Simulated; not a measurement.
## PtTe: one change and its effect

System: PtTe (4 atoms in the cell).
Method of run A: DFT, PBE, plane waves, PAW, no spin polarisation.

The structure derives from an entry of the Crystallography Open Database. The geometry comes from this level: r2scan-rvv10. Text and figures count atoms from 1; the logs count them from 0 in places.

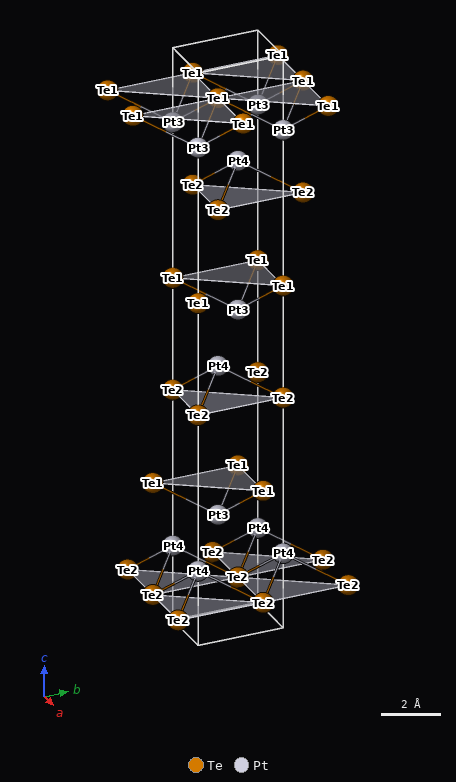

**Figure 1.** The input geometry (polyhedral view of the cell 3 times as large as that of the calculation, set on its symmetry axes, seen slightly off an axis; polyhedra are completed across the faces of the cell; atoms are numbered from 1 in the order of the input).

The input, run A:
```yaml
crystal:
  lattice:
    - [1.9831261862, 1.1449584374, 6.7186548445]
    - [-1.9831261862, 1.1449584374, 6.7186548445]
    - [0.0, -2.2899168748, 6.7186548445]
  atoms:
    - { symbol: Te, position: [0.5977817108, 0.5977817108, 0.5977817108] }
    - { symbol: Te, position: [0.4022182892, 0.4022182892, 0.4022182892] }
    - { symbol: Pt, position: [0.8699064098, 0.8699064098, 0.8699064098] }
    - { symbol: Pt, position: [0.1300935902, 0.1300935902, 0.1300935902] }
kpoints:
  mp_grid: { grid: [6, 6, 6] }
hamiltonian:
  xc: pbe
scf:
  occupations: { method: fermi_dirac, width: 0.02 }
  n_extra_bands: 5
output:
  forces: true
  stress: true
  eigenvalues: true
```

Launched with:
```bash
dft run input.yaml --threads 4 --pin off --max-ram 3686MiB --backend cpu --events-out ev --progress --plain --runs-dir out
```

Hardware: 4 threads of Arm Neoverse N1, 16 GiB of memory available, shared host.

Output, shortened to warnings, some set-up lines, iterations and results (run A):
```
Basis set: ecut = 420 eV, 1799 PW (Γ), FFT grids on a1−a3, a2−a3, a3, exchange–correlation on 54×54×96 points (8 copies of the dense FFT grid, shifted against one another)
Symmetry: 12 space group operations
k-points: 32 of 216
Initial density: superposition of atomic densities (neutral atoms: chi_scale 0, normalization atom), corrected by the library's trained network
[...]
SCF iter   1: F=—  HF=-39007.241768 eV  |F-HF|=—  |Δ(HF+E_count)|=         —  Δρ=4.25e-3  dr2=1.90e-2  ethr=1.77e-3  ⟨swp⟩=6.8  Hψ=4942  notcnv=0
SCF iter   2: F=—  HF=-39007.242215 eV  |F-HF|=—  |Δ(HF+E_count)|=   4.47e-4  Δρ=2.22e-3  dr2=4.17e-3  ethr=2.79e-5  ⟨swp⟩=3.0  Hψ=2611  notcnv=0  defer=23
SCF iter   3: F=—  HF=-39007.241069 eV  |F-HF|=—  |Δ(HF+E_count)|=   1.15e-3  Δρ=7.12e-4  dr2=8.21e-4  ethr=6.13e-6  ⟨swp⟩=2.3  Hψ=2228  notcnv=0  defer=23
SCF iter   4: F=—  HF=-39007.240914 eV  |F-HF|=—  |Δ(HF+E_count)|=   1.55e-4  Δρ=2.64e-4  dr2=1.27e-4  ethr=1.21e-6  ⟨swp⟩=2.0  Hψ=2056  notcnv=0  defer=23
SCF iter   5: F=—  HF=-39007.240903 eV  |F-HF|=—  |Δ(HF+E_count)|=   1.13e-5  Δρ=6.33e-5  dr2=8.37e-6  ethr=1.86e-7  ⟨swp⟩=2.2  Hψ=1514  notcnv=0  defer=23
SCF iter   6: F=—  HF=-39007.240886 eV  |F-HF|=—  |Δ(HF+E_count)|=   1.64e-5  Δρ=1.93e-5  dr2=3.90e-7  ethr=1.23e-8  ⟨swp⟩=2.0  Hψ=1692  notcnv=0  defer=23
SCF iter   7: F=-39007.240886 eV  HF=-39007.240886 eV  |F-HF|=2.25e-8  |Δ(HF+E_count)|=   8.96e-8  Δρ=5.10e-6  dr2=4.61e-8  ethr=1.47e-10  ⟨swp⟩=7.9  Hψ=5301  notcnv=0
SCF 1 converged in 7 iterations: F = -39007.240886 eV  dr2 = 4.61e-8
SCF converged after 7 iterations
Free energy (F): -39007.240886 eV
Harris-Foulkes:  -39007.240886 eV  (|F-HF|=2.25e-8)
Internal energy: -39007.236075 eV  (E = F + TS)
E sigma→0 (E₀):  -39007.238481 eV
Entropy (-TS):   -0.004811 eV (-1.203 meV/atom)
Fermi energy:    14.400737 eV
--- Per-component energies (eV) ---
  E_band       = -936.751305
  E_kinetic    = 1641.064686
  E_local      = -7072.424803  (includes V_loc(G=0)·N_el)
  E_nonlocal   = -221.503039
  E_hartree    = 3436.066734
  E_xc         = -773.992940
  E_vxc        = -816.487511  (∫ρ·V_xc dr)
  E_paw        = -28234.122693  (= ΣΔE_a)
  E_vpaw       = -1339.528417  (= ΣTr[D̂ρ^β])
  E_aug_tail   = -0.000042  (compensation charges beyond the density's cutoff)
  E_ewald      = -7782.323978
  E_smearing   = -0.004811  (= −TS)
  E_closure    = 0.000000  (closes the sum)
  Σ components = -39007.240886   (vs F -39007.240886, Δ=0.00e0)
--- Forces (eV/Å), atoms counted from 1 ---
  atom   1  Te     0.00000000     0.00000000     0.22670415
  atom   2  Te    -0.00000000    -0.00000000    -0.22670415
  atom   3  Pt     0.00000000    -0.00000000    -0.07051584
  atom   4  Pt     0.00000000     0.00000000     0.07051584
  max |Σ_I F_I| component: 5.78e-19 eV/Å
--- Stress (GPa, compression-positive) ---
        4.498537      -0.000000       0.000000
       -0.000000       4.498537       0.000000
        0.000000       0.000000       3.168923
  P = ⅓ Tr σ = 4.0553 GPa (40.553 kbar)
```

The input of run B differs as follows (lines with − go, lines with + come):
```diff
-  occupations: { method: fermi_dirac, width: 0.02 }
+  occupations: { method: cold, width: 0.5 }
```

Predict how the results change.

The energy of run B (smearing taken to zero) is 4.3 meV per atom lower, which measures how much it depends on this numerical setting. The largest force goes from 0.227 to 0.250 eV/Å. The SCF takes 6 iterations against 7.

Output, shortened to warnings, some set-up lines, iterations and results (run B):
```
Basis set: ecut = 420 eV, 1799 PW (Γ), FFT grids on a1−a3, a2−a3, a3, exchange–correlation on 54×54×96 points (8 copies of the dense FFT grid, shifted against one another)
Symmetry: 12 space group operations
k-points: 32 of 216
Initial density: superposition of atomic densities (neutral atoms: chi_scale 0, normalization atom), corrected by the library's trained network
[...]
SCF iter   1: F=—  HF=-39007.243734 eV  |F-HF|=—  |Δ(HF+E_count)|=         —  Δρ=4.39e-3  dr2=1.93e-2  ethr=1.77e-3  ⟨swp⟩=5.2  Hψ=4469  notcnv=0
SCF iter   2: F=—  HF=-39007.244736 eV  |F-HF|=—  |Δ(HF+E_count)|=   1.00e-3  S|Δr|=    0.00e0  Δρ=2.47e-3  dr2=7.74e-3  ethr=2.84e-5  ⟨swp⟩=2.0  Hψ=2332  notcnv=0
SCF iter   3: F=—  HF=-39007.242804 eV  |F-HF|=—  |Δ(HF+E_count)|=   1.93e-3  S|Δr|=    0.00e0  Δρ=5.61e-4  dr2=4.05e-4  ethr=1.14e-5  ⟨swp⟩=2.0  Hψ=2076  notcnv=0
SCF iter   4: F=—  HF=-39007.242729 eV  |F-HF|=—  |Δ(HF+E_count)|=   7.44e-5  S|Δr|=    0.00e0  Δρ=1.25e-4  dr2=1.51e-5  ethr=5.95e-7  ⟨swp⟩=2.0  Hψ=2083  notcnv=0
SCF iter   5: F=—  HF=-39007.242729 eV  |F-HF|=—  |Δ(HF+E_count)|=   2.92e-7  S|Δr|=    0.00e0  Δρ=3.82e-5  dr2=1.25e-6  ethr=2.22e-8  ⟨swp⟩=2.2  Hψ=1901  notcnv=0
SCF iter   6: F=-39007.242729 eV  HF=-39007.242729 eV  |F-HF|=7.16e-9  |Δ(HF+E_count)|=   5.70e-8  S|Δr|=    0.00e0  Δρ=8.62e-6  dr2=5.58e-8  ethr=1.47e-10  ⟨swp⟩=4.7  …
SCF 1 converged in 6 iterations: F = -39007.242729 eV  dr2 = 5.58e-8
SCF converged after 6 iterations
Stability not checked: this state was not tested for a lower state beside it, because cold or Methfessel-Paxton smearing, or corrected tetrahedra, fill the levels in a way that the test cannot read (fill_not_monotonic; see scf.lower_state_search)
Free energy (F): -39007.242729 eV
Harris-Foulkes:  -39007.242729 eV  (|F-HF|=7.16e-9)
Internal energy: -39007.281190 eV  (E = F + TS)
E sigma→0 (E₀):  -39007.255549 eV
Entropy (-TS):   0.038461 eV (9.615 meV/atom)
Fermi energy:    14.367102 eV
--- Per-component energies (eV) ---
  E_band       = -936.765086
  E_kinetic    = 1641.063606
  E_local      = -7072.504529  (includes V_loc(G=0)·N_el)
  E_nonlocal   = -221.485142
  E_hartree    = 3436.113070
  E_xc         = -773.987637
  E_vxc        = -816.482815  (∫ρ·V_xc dr)
  E_paw        = -28234.156538  (= ΣΔE_a)
  E_vpaw       = -1339.584100  (= ΣTr[D̂ρ^β])
  E_aug_tail   = -0.000042  (compensation charges beyond the density's cutoff)
  E_ewald      = -7782.323978
  E_smearing   = 0.038461  (= −TS)
  E_closure    = -0.000000  (closes the sum)
  Σ components = -39007.242729   (vs F -39007.242729, Δ=0.00e0)
--- Forces (eV/Å), atoms counted from 1 ---
  atom   1  Te     0.00000000     0.00000000     0.24972873
  atom   2  Te    -0.00000000    -0.00000000    -0.24972873
  atom   3  Pt     0.00000000    -0.00000000    -0.00178316
  atom   4  Pt     0.00000000     0.00000000     0.00178316
  max |Σ_I F_I| component: 1.63e-19 eV/Å
--- Stress (GPa, compression-positive) ---
        4.307328      -0.000000       0.000000
       -0.000000       4.307328       0.000000
        0.000000       0.000000       3.152082
  P = ⅓ Tr σ = 3.9222 GPa (39.222 kbar)
```

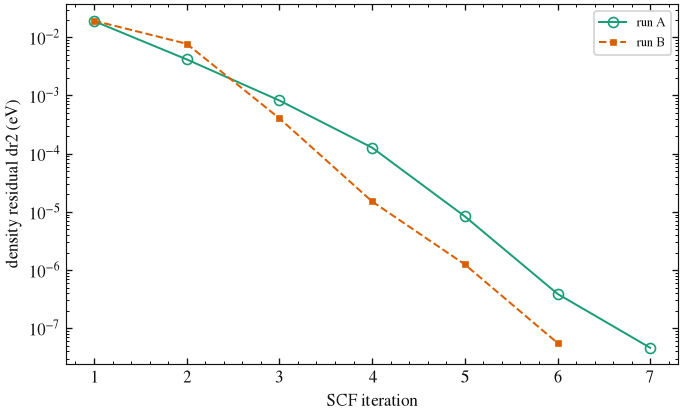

**Figure 2.** Convergence of the two runs: density residual dr2 against the SCF iteration. Run A takes 7 iterations in all, and run B takes 6.

The two runs side by side:

| quantity | run A | run B |
| --- | --- | --- |
| outcome | converged | converged |
| free energy per atom (eV) | −9751.8102 | −9751.8107 |
| energy per atom, smearing taken to zero (eV) | −9751.8096 | −9751.8139 |
| gap on the mesh (eV) | 0.00 | 0.00 |
| pressure (GPa) | 4.06 | 3.92 |
| largest force (eV/Å) | 0.227 | 0.250 |
| SCF iterations | 7 | 6 |
| irreducible k-points | 32 | 32 |
| plane waves at Γ | 1799 | 1799 |
| wall time (shared host) | 2.8 s | 2.6 s |

For both runs: Spin–orbit coupling is left out, which matters for Pt.
